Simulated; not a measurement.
**Geometry relaxation of AlN (part 1 of 3)**

The run: geometry relaxation of AlN (slab, 32 atoms in the cell). Method and program: DFT PBE, scalar-relativistic, plane waves, PAW, no spin polarisation.

The structure derives from an entry of the Crystallography Open Database. The input holds or restrains some coordinates. It belongs to a series of runs on one base structure; here: clean slab, lower planes held.

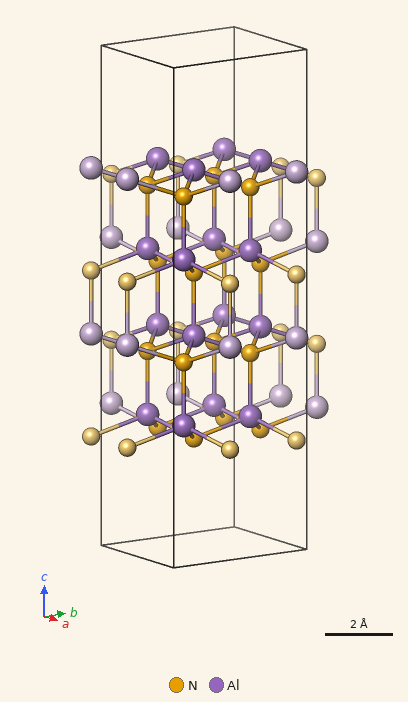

Fig. 1: The input geometry (ball-and-stick view of the cell of the calculation, with the vacuum cut short, seen slightly off an axis; neighbours outside the cell are drawn fainter). An atom can appear more than once, as a periodic image. Near neighbours in the periodic cell (some may lie outside the picture): N has 3 Al at 1.90 Å; Al has 4 N at 1.90 to 1.91 Å; N has 4 Al at 1.90 to 1.91 Å; Al has 3 N at 1.90 Å.

The input
```yaml
crystal:
  lattice:
    - [6.2604791254, 0.0, 0.0]
    - [-3.1302395627, 5.4217339624, 0.0]
    - [0.0, 0.0, 24.1213864822]
  atoms:
    - { symbol: "N", position: [0.1666666667, 0.3333333333, 0.3316558941] }
    - { symbol: "N", position: [0.1666666667, 0.8333333333, 0.3316558941] }
    - { symbol: "N", position: [0.6666666667, 0.3333333333, 0.3316558941] }
    - { symbol: "N", position: [0.6666666667, 0.8333333333, 0.3316558941] }
    - { symbol: Al, position: [0.3333333333, 0.1666666667, 0.3562986317] }
    - { symbol: Al, position: [0.3333333333, 0.6666666667, 0.3562986317] }
    - { symbol: Al, position: [0.8333333333, 0.1666666667, 0.3562986317] }
    - { symbol: Al, position: [0.8333333333, 0.6666666667, 0.3562986317] }
    - { symbol: "N", position: [0.3333333333, 0.1666666667, 0.4356710521] }
    - { symbol: "N", position: [0.3333333333, 0.6666666667, 0.4356710521] }
    - { symbol: "N", position: [0.8333333333, 0.1666666667, 0.4356710521] }
    - { symbol: "N", position: [0.8333333333, 0.6666666667, 0.4356710521] }
    - { symbol: Al, position: [0.1666666667, 0.3333333333, 0.4603137898] }
    - { symbol: Al, position: [0.1666666667, 0.8333333333, 0.4603137898] }
    - { symbol: Al, position: [0.6666666667, 0.3333333333, 0.4603137898] }
    - { symbol: Al, position: [0.6666666667, 0.8333333333, 0.4603137898] }
    - { symbol: "N", position: [0.1666666667, 0.3333333333, 0.5396862102] }
    - { symbol: "N", position: [0.1666666667, 0.8333333333, 0.5396862102] }
    - { symbol: "N", position: [0.6666666667, 0.3333333333, 0.5396862102] }
    - { symbol: "N", position: [0.6666666667, 0.8333333333, 0.5396862102] }
    - { symbol: Al, position: [0.3333333333, 0.1666666667, 0.5643289479] }
    - { symbol: Al, position: [0.3333333333, 0.6666666667, 0.5643289479] }
    - { symbol: Al, position: [0.8333333333, 0.1666666667, 0.5643289479] }
    - { symbol: Al, position: [0.8333333333, 0.6666666667, 0.5643289479] }
    - { symbol: "N", position: [0.3333333333, 0.1666666667, 0.6437013683] }
    - { symbol: "N", position: [0.3333333333, 0.6666666667, 0.6437013683] }
    - { symbol: "N", position: [0.8333333333, 0.1666666667, 0.6437013683] }
    - { symbol: "N", position: [0.8333333333, 0.6666666667, 0.6437013683] }
    - { symbol: Al, position: [0.1666666667, 0.3333333333, 0.6683441059] }
    - { symbol: Al, position: [0.1666666667, 0.8333333333, 0.6683441059] }
    - { symbol: Al, position: [0.6666666667, 0.3333333333, 0.6683441059] }
    - { symbol: Al, position: [0.6666666667, 0.8333333333, 0.6683441059] }
basis:
  ecutwfc: 420
kpoints:
  mp_grid: { grid: [3, 3, 1] }
hamiltonian:
  xc: pbe
scf:
  occupations: { method: gaussian, width: 0.05 }
output:
  forces: true
  eigenvalues: true
  write_density: true
  write_potential: true
  elf: true
  volumetric_format: npy
relax:
  adjacent_minimum: "off"
  f_tol: 0.03
  max_steps: 70
  constraints: [{ sites: [0, 1, 2, 3, 4, 5, 6, 7, 8, 9, 10, 11, 12, 13, 14, 15] }]
efield:
  axis: 3
  dipole_correction: true
  ramp_width: 0.04
```

Run as:
```bash
dft run input.yaml --threads 4 --pin off --max-ram 10240MiB --backend cpu --events-out ev --progress --plain --runs-dir out
```

Log
```
Engine: dft, x86_64-unknown-linux-gnu
Pseudopotentials: kind: paw
Pseudopotential: N, paw, valence charge 5, recommended cutoff 420 eV (normal), N.paw
Pseudopotential: Al, paw, valence charge 3, recommended cutoff 420 eV (normal), Al.paw
Functional definition: PBE
  parameter kappa = 0.804
  parameter beta = 0.06672455060314922
  exchange = pbe_x(kappa = kappa, mu = beta*pi^2/3)
  correlation = pbe_c(beta = beta)
Crystal: 32 atoms, lattice volume = 818.744 Å³
Basis set: ecut = 420 eV, 16029 PW (Γ), exchange–correlation on 90×90×324 points (8 copies of the dense FFT grid, shifted against one another)
Bands: 96, of which v1, the nominal top of the filled ones, is band 64 counted from 1 (63 counted from 0)
Symmetry: 24 space group operations
Space group: P3m1 (ITA 156), of the structure as read, at distance tolerance 9.4e-5 Å
k-points: 3 of 9 (time reversal used)
Non-local potential: N, projectors of the file, l = 0: 2, l = 1: 2, l = 2: 1
Non-local potential: Al, projectors of the file, l = 0: 2, l = 1: 2, l = 2: 1
PAW form: soft (Blöchl's): semilocal exchange-correlation on the pseudo side does not see the compensation charge
PAW one-centre angular grid: N, 110 points (default); XC on 64 Gauss nodes
PAW one-centre angular grid: Al, 110 points (default); XC on 64 Gauss nodes
Initial density: superposition of atomic densities (neutral atoms: chi_scale 0, normalization atom), corrected by the library's trained network
Initial wavefunctions: pseudopotential atomic-orbital guess
Functional: x = pbe(κ = 0.804, μ = 0.2195149727645171), c = pbe(β = 0.06672455060314922)
SCF iter   1: F=—  HF=-14772.651164 eV  |F-HF|=—  |Δ(HF+E_count)|=         —  Δρ=8.26e-3  dr2=1.01e1  ethr=1.77e-3  p=0.557 e·Å  D=1.23e-1 V/Å  ΔV_dip=-2.97 eV  dr2_dipole=6.79e0  V_vac-E_F(+/−)=4.34/7.31 eV  ⟨swp⟩=10.7  Hψ=1830  notcnv=0  defer=43
efield: sawtooth ramp at fractional position 0.9800 (placed from the atoms, in the widest stretch of the axis that holds none; the zero of the levels goes with the place), width 0.0400; the density the first Hamiltonian is built on has a dipole p = 0.557 e·Å; the dipole correction subtracts the counter field D = 1.23e-1 V/Å, which shifts the + side's vacuum level by -2.97 eV against the − side's; the planar-averaged density in the ramp window peaks in size at 4.3e-5 e/Å³
preconditioner: auto → LDOS  [insulator: Δε(μ)=0.104 eV  Ē_g=11.553 eV  σ=0.050 eV  W_gap=0.64  n_scr=92 (ndim 8)  ℏωp=14.7 eV  f_vac=0.501  D(μ)=33.04/eV (n_scr^D=278)  ε∞_Penn≈2.6  β→1.0]
SCF iter   2: F=—  HF=-14927.131105 eV  |F-HF|=—  |Δ(HF+E_count)|=    1.54e2  Δρ=1.67e-1  dr2=9.09e3  ethr=1.77e-3  p=3.004 e·Å  D=6.64e-1 V/Å  ΔV_dip=-16.02 eV  dr2_dipole=9.02e3  V_vac-E_F(+/−)=-5.38/10.65 eV  ⟨swp⟩=25.3  Hψ=2771  notcnv=0  defer=66  recentre
SCF iter   3: F=—  HF=-14772.467151 eV  |F-HF|=—  |Δ(HF+E_count)|=    1.55e2  Δρ=7.44e-3  dr2=8.82e0  ethr=1.77e-3  p=0.569 e·Å  D=1.26e-1 V/Å  ΔV_dip=-3.03 eV  dr2_dipole=6.00e0  V_vac-E_F(+/−)=4.32/7.35 eV  ⟨swp⟩=7.3  Hψ=1423  notcnv=0  defer=80
SCF iter   4: F=—  HF=-14772.377933 eV  |F-HF|=—  |Δ(HF+E_count)|=   8.92e-2  Δρ=4.52e-3  dr2=1.18e0  ethr=1.77e-3  p=0.490 e·Å  D=1.08e-1 V/Å  ΔV_dip=-2.61 eV  dr2_dipole=8.41e-1  V_vac-E_F(+/−)=4.78/7.40 eV  ⟨swp⟩=4.3  Hψ=354  notcnv=0  defer=75
SCF iter   5: F=—  HF=-14772.773971 eV  |F-HF|=—  |Δ(HF+E_count)|=   3.96e-1  Δρ=1.85e-2  dr2=3.88e1  ethr=9.18e-4  p=0.530 e·Å  D=1.17e-1 V/Å  ΔV_dip=-2.83 eV  dr2_dipole=2.43e1  V_vac-E_F(+/−)=4.77/7.60 eV  ⟨swp⟩=2.7  Hψ=347  notcnv=0  defer=75  recentre
SCF iter   6: F=—  HF=-14772.410940 eV  |F-HF|=—  |Δ(HF+E_count)|=   3.63e-1  Δρ=7.78e-3  dr2=8.21e0  ethr=9.18e-4  p=0.677 e·Å  D=1.50e-1 V/Å  ΔV_dip=-3.61 eV  dr2_dipole=5.33e0  V_vac-E_F(+/−)=3.78/7.37 eV  ⟨swp⟩=2.3  Hψ=250  notcnv=0  defer=75
SCF iter   7: F=—  HF=-14772.428338 eV  |F-HF|=—  |Δ(HF+E_count)|=   1.74e-2  Δρ=8.19e-3  dr2=8.66e0  ethr=9.18e-4  p=0.729 e·Å  D=1.61e-1 V/Å  ΔV_dip=-3.88 eV  dr2_dipole=5.34e0  V_vac-E_F(+/−)=3.55/7.41 eV  ⟨swp⟩=1.0  Hψ=333  notcnv=0  defer=75
SCF iter   8: F=—  HF=-14772.331239 eV  |F-HF|=—  |Δ(HF+E_count)|=   9.71e-2  Δρ=5.52e-3  dr2=4.18e0  ethr=9.18e-4  p=0.673 e·Å  D=1.49e-1 V/Å  ΔV_dip=-3.59 eV  dr2_dipole=2.65e0  V_vac-E_F(+/−)=3.89/7.47 eV  ⟨swp⟩=1.0  Hψ=213  notcnv=0  defer=75
SCF iter   9: F=—  HF=-14772.308511 eV  |F-HF|=—  |Δ(HF+E_count)|=   2.27e-2  Δρ=5.56e-4  dr2=7.04e-3  ethr=9.18e-4  p=0.660 e·Å  D=1.46e-1 V/Å  ΔV_dip=-3.52 eV  dr2_dipole=3.12e-4  V_vac-E_F(+/−)=4.01/7.53 eV  ⟨swp⟩=1.0  Hψ=213  notcnv=0  defer=75
SCF iter  10: F=—  HF=-14772.339861 eV  |F-HF|=—  |Δ(HF+E_count)|=   3.13e-2  Δρ=5.45e-3  dr2=3.45e0  ethr=5.50e-6  p=0.623 e·Å  D=1.38e-1 V/Å  ΔV_dip=-3.32 eV  dr2_dipole=2.27e0  V_vac-E_F(+/−)=4.27/7.60 eV  ⟨swp⟩=3.0  Hψ=409  notcnv=0  defer=75
SCF iter  11: F=—  HF=-14772.310232 eV  |F-HF|=—  |Δ(HF+E_count)|=   2.96e-2  Δρ=8.58e-4  dr2=6.59e-2  ethr=5.50e-6  p=0.627 e·Å  D=1.39e-1 V/Å  ΔV_dip=-3.34 eV  dr2_dipole=4.15e-2  V_vac-E_F(+/−)=4.23/7.57 eV  ⟨swp⟩=2.3  Hψ=424  notcnv=0  defer=75
SCF iter  12: F=—  HF=-14772.310300 eV  |F-HF|=—  |Δ(HF+E_count)|=   6.85e-5  Δρ=3.15e-4  dr2=1.19e-2  ethr=5.50e-6  p=0.620 e·Å  D=1.37e-1 V/Å  ΔV_dip=-3.31 eV  dr2_dipole=7.89e-3  V_vac-E_F(+/−)=4.26/7.57 eV  ⟨swp⟩=1.7  Hψ=268  notcnv=0  defer=75
SCF iter  13: F=—  HF=-14772.310600 eV  |F-HF|=—  |Δ(HF+E_count)|=   2.99e-4  Δρ=6.87e-4  dr2=6.07e-2  ethr=5.50e-6  p=0.620 e·Å  D=1.37e-1 V/Å  ΔV_dip=-3.30 eV  dr2_dipole=4.04e-2  V_vac-E_F(+/−)=4.26/7.57 eV  ⟨swp⟩=1.7  Hψ=274  notcnv=0  defer=75  recentre
SCF iter  14: F=—  HF=-14772.310334 eV  |F-HF|=—  |Δ(HF+E_count)|=   2.66e-4  Δρ=7.36e-5  dr2=2.39e-4  ethr=5.50e-6  p=0.620 e·Å  D=1.37e-1 V/Å  ΔV_dip=-3.31 eV  dr2_dipole=1.65e-4  V_vac-E_F(+/−)=4.26/7.57 eV  ⟨swp⟩=1.3  Hψ=256  notcnv=0  defer=75
SCF iter  15: F=—  HF=-14772.310344 eV  |F-HF|=—  |Δ(HF+E_count)|=   1.01e-5  Δρ=1.28e-4  dr2=2.39e-3  ethr=1.87e-7  p=0.620 e·Å  D=1.37e-1 V/Å  ΔV_dip=-3.30 eV  dr2_dipole=1.56e-3  V_vac-E_F(+/−)=4.26/7.57 eV  ⟨swp⟩=1.3  Hψ=216  notcnv=0  defer=75
SCF iter  16: F=—  HF=-14772.310334 eV  |F-HF|=—  |Δ(HF+E_count)|=   9.99e-6  Δρ=4.91e-5  dr2=1.31e-4  ethr=1.87e-7  p=0.620 e·Å  D=1.37e-1 V/Å  ΔV_dip=-3.30 eV  dr2_dipole=8.56e-5  V_vac-E_F(+/−)=4.26/7.57 eV  ⟨swp⟩=1.0  Hψ=213  notcnv=0  defer=75
SCF iter  17: F=—  HF=-14772.310336 eV  |F-HF|=—  |Δ(HF+E_count)|=   2.11e-6  Δρ=1.14e-5  dr2=2.58e-5  ethr=1.03e-7  p=0.619 e·Å  D=1.37e-1 V/Å  ΔV_dip=-3.30 eV  dr2_dipole=1.56e-5  V_vac-E_F(+/−)=4.26/7.57 eV  ⟨swp⟩=1.0  Hψ=213  notcnv=0  defer=75
SCF iter  18: F=-14772.310339 eV  HF=-14772.310337 eV  |F-HF|=1.70e-6  |Δ(HF+E_count)|=   1.42e-6  Δρ=1.00e-5  dr2=2.06e-6  ethr=1.76e-8  p=0.620 e·Å  D=1.37e-1 V/Å  ΔV_dip=-3.30 eV  dr2_dipole=2.72e-8  V_vac-E_F(+/−)=4.26/7.57 eV  ⟨swp⟩=36.7  Hψ=3964  notcnv=0
SCF 1 converged in 18 iterations: F = -14772.310339 eV  dr2 = 2.06e-6
  greatest PAW one-centre occupation: 0.801 electrons in one spin orbital (limit 2), on the N atom at site 3 (counted from 0), in its partial waves of l = 0
relax step   1: F+E_penalty+E_count = -14772.31033898 eV  Δ(F+E_penalty+E_count) = +0.000e0 eV  max|allowed force component| = 1.267e0 eV/Å  Δτ_max = 0.0000 Å  (18 SCF iters, dr2 threshold 2.25e-5 eV, accepted)
Initial density: handed on by an earlier stage of this run
Initial wavefunctions: those handed on with the density
SCF iter   1: F=—  HF=-14772.510739 eV  |F-HF|=—  |Δ(HF+E_count)|=         —  Δρ=6.97e-3  dr2=5.15e0  ethr=3.10e-3  p=0.620 e·Å  D=1.37e-1 V/Å  ΔV_dip=-3.30 eV  dr2_dipole=3.46e0  V_vac-E_F(+/−)=4.24/7.55 eV  ⟨swp⟩=2.0  Hψ=377  notcnv=0  defer=70
efield: sawtooth ramp at fractional position 0.9800 (handed on by an earlier solve), width 0.0400; the density the first Hamiltonian is built on has a dipole p = 0.620 e·Å; the dipole correction subtracts the counter field D = 1.37e-1 V/Å, which shifts the + side's vacuum level by -3.30 eV against the − side's; the planar-averaged density in the ramp window peaks in size at 1.1e-6 e/Å³
preconditioner: auto → LDOS  [insulator: Δε(μ)=0.077 eV  Ē_g=11.432 eV  σ=0.050 eV  W_gap=0.66  n_scr=92 (ndim 8)  ℏωp=14.7 eV  f_vac=0.499  D(μ)=30.71/eV (n_scr^D=254)  ε∞_Penn≈2.6  β→1.0]
SCF iter   2: F=—  HF=-14772.452381 eV  |F-HF|=—  |Δ(HF+E_count)|=   5.84e-2  Δρ=5.86e-3  dr2=4.20e0  ethr=3.10e-3  p=0.651 e·Å  D=1.44e-1 V/Å  ΔV_dip=-3.47 eV  dr2_dipole=2.78e0  V_vac-E_F(+/−)=4.11/7.59 eV  ⟨swp⟩=1.7  Hψ=335  notcnv=0  defer=71
SCF iter   3: F=—  HF=-14772.473099 eV  |F-HF|=—  |Δ(HF+E_count)|=   2.07e-2  Δρ=6.68e-4  dr2=2.02e-2  ethr=3.10e-3  p=0.636 e·Å  D=1.41e-1 V/Å  ΔV_dip=-3.39 eV  dr2_dipole=3.05e-3  V_vac-E_F(+/−)=4.18/7.57 eV  ⟨swp⟩=1.7  Hψ=219  notcnv=0  defer=71
SCF iter   4: F=—  HF=-14772.475001 eV  |F-HF|=—  |Δ(HF+E_count)|=   1.90e-3  Δρ=1.20e-3  dr2=8.45e-2  ethr=1.58e-5  p=0.636 e·Å  D=1.40e-1 V/Å  ΔV_dip=-3.39 eV  dr2_dipole=5.11e-2  V_vac-E_F(+/−)=4.19/7.57 eV  ⟨swp⟩=2.0  Hψ=401  notcnv=0  defer=71
SCF iter   5: F=—  HF=-14772.473742 eV  |F-HF|=—  |Δ(HF+E_count)|=   1.26e-3  Δρ=3.97e-4  dr2=9.84e-3  ethr=1.58e-5  p=0.638 e·Å  D=1.41e-1 V/Å  ΔV_dip=-3.40 eV  dr2_dipole=1.97e-3  V_vac-E_F(+/−)=4.18/7.58 eV  ⟨swp⟩=1.3  Hψ=218  notcnv=0  defer=71
SCF iter   6: F=—  HF=-14772.473378 eV  |F-HF|=—  |Δ(HF+E_count)|=   3.64e-4  Δρ=2.48e-4  dr2=2.27e-3  ethr=7.69e-6  p=0.639 e·Å  D=1.41e-1 V/Å  ΔV_dip=-3.41 eV  dr2_dipole=3.77e-4  V_vac-E_F(+/−)=4.18/7.59 eV  ⟨swp⟩=2.0  Hψ=305  notcnv=0  defer=71
SCF iter   7: F=—  HF=-14772.473363 eV  |F-HF|=—  |Δ(HF+E_count)|=   1.54e-5  Δρ=1.86e-4  dr2=6.57e-4  ethr=1.78e-6  p=0.640 e·Å  D=1.41e-1 V/Å  ΔV_dip=-3.41 eV  dr2_dipole=3.06e-5  V_vac-E_F(+/−)=4.18/7.59 eV  ⟨swp⟩=2.0  Hψ=296  notcnv=0  defer=71
SCF iter   8: F=—  HF=-14772.473403 eV  |F-HF|=—  |Δ(HF+E_count)|=   4.02e-5  Δρ=1.48e-4  dr2=2.77e-3  ethr=5.13e-7  p=0.639 e·Å  D=1.41e-1 V/Å  ΔV_dip=-3.41 eV  dr2_dipole=1.68e-3  V_vac-E_F(+/−)=4.18/7.59 eV  ⟨swp⟩=2.3  Hψ=351  notcnv=0  defer=71  recentre
SCF iter   9: F=—  HF=-14772.473436 eV  |F-HF|=—  |Δ(HF+E_count)|=   3.30e-5  Δρ=1.81e-4  dr2=1.61e-3  ethr=5.13e-7  p=0.639 e·Å  D=1.41e-1 V/Å  ΔV_dip=-3.41 eV  dr2_dipole=9.13e-4  V_vac-E_F(+/−)=4.19/7.59 eV  ⟨swp⟩=2.0  Hψ=324  notcnv=0  defer=71
SCF iter  10: F=-14772.473389 eV  HF=-14772.473427 eV  |F-HF|=3.80e-5  |Δ(HF+E_count)|=   8.55e-6  Δρ=4.44e-5  dr2=4.13e-5  ethr=7.81e-8  p=0.639 e·Å  D=1.41e-1 V/Å  ΔV_dip=-3.40 eV  dr2_dipole=1.94e-5  V_vac-E_F(+/−)=4.19/7.59 eV  ⟨swp⟩=27.3  Hψ=3562  notcnv=0
SCF 2 converged in 10 iterations: F = -14772.473389 eV  dr2 = 4.13e-5
[... from here on the iterations of each SCF are left out, up to the last one ...]
relax step   2: F+E_penalty+E_count = -14772.47338934 eV  Δ(F+E_penalty+E_count) = -1.631e-1 eV  max|allowed force component| = 7.599e-1 eV/Å  Δτ_max = 0.0289 Å  (10 SCF iters, dr2 threshold 1.00e-4 eV, accepted)
efield: sawtooth ramp at fractional position 0.9800 (handed on by an earlier solve), width 0.0400; the density the first Hamiltonian is built on has a dipole p = 0.639 e·Å; the dipole correction subtracts the counter field D = 1.41e-1 V/Å, which shifts the + side's vacuum level by -3.40 eV against the − side's; the planar-averaged density in the ramp window peaks in size at 1.2e-6 e/Å³
preconditioner: auto → LDOS  [insulator: Δε(μ)=0.102 eV  Ē_g=11.435 eV  σ=0.050 eV  W_gap=0.73  n_scr=92 (ndim 8)  ℏωp=14.7 eV  f_vac=0.499  D(μ)=24.76/eV (n_scr^D=178)  ε∞_Penn≈2.6  β→1.0]
SCF 3 converged in 16 iterations: F = -14772.613206 eV  dr2 = 1.35e-5
  Residual-converged pass: ⟨swp⟩=1.0  Hψ=300  notcnv=0  max |occ|·‖R‖ = 7.0e-9 eV (tolerance 1.0e-8 eV)  dr2=1.35e-5  dr2_onsite=1.16e-7  max |Δocc| = 2.0e-10
relax step   3: F+E_penalty+E_count = -14772.61320646 eV  Δ(F+E_penalty+E_count) = -1.398e-1 eV  max|allowed force component| = 9.476e-2 eV/Å  Δτ_max = 0.0714 Å  (16 SCF iters, dr2 threshold 3.61e-5 eV, accepted)
efield: sawtooth ramp at fractional position 0.9800 (handed on by an earlier solve), width 0.0400; the density the first Hamiltonian is built on has a dipole p = 0.682 e·Å; the dipole correction subtracts the counter field D = 1.51e-1 V/Å, which shifts the + side's vacuum level by -3.64 eV against the − side's; the planar-averaged density in the ramp window peaks in size at 7.0e-7 e/Å³
preconditioner: auto → LDOS  [insulator: Δε(μ)=0.077 eV  Ē_g=11.454 eV  σ=0.050 eV  W_gap=0.67  n_scr=92 (ndim 8)  ℏωp=14.7 eV  f_vac=0.500  D(μ)=29.81/eV (n_scr^D=252)  ε∞_Penn≈2.6  β→1.0]
SCF 4 converged in 16 iterations: F = -14772.618300 eV  dr2 = 2.44e-8
```
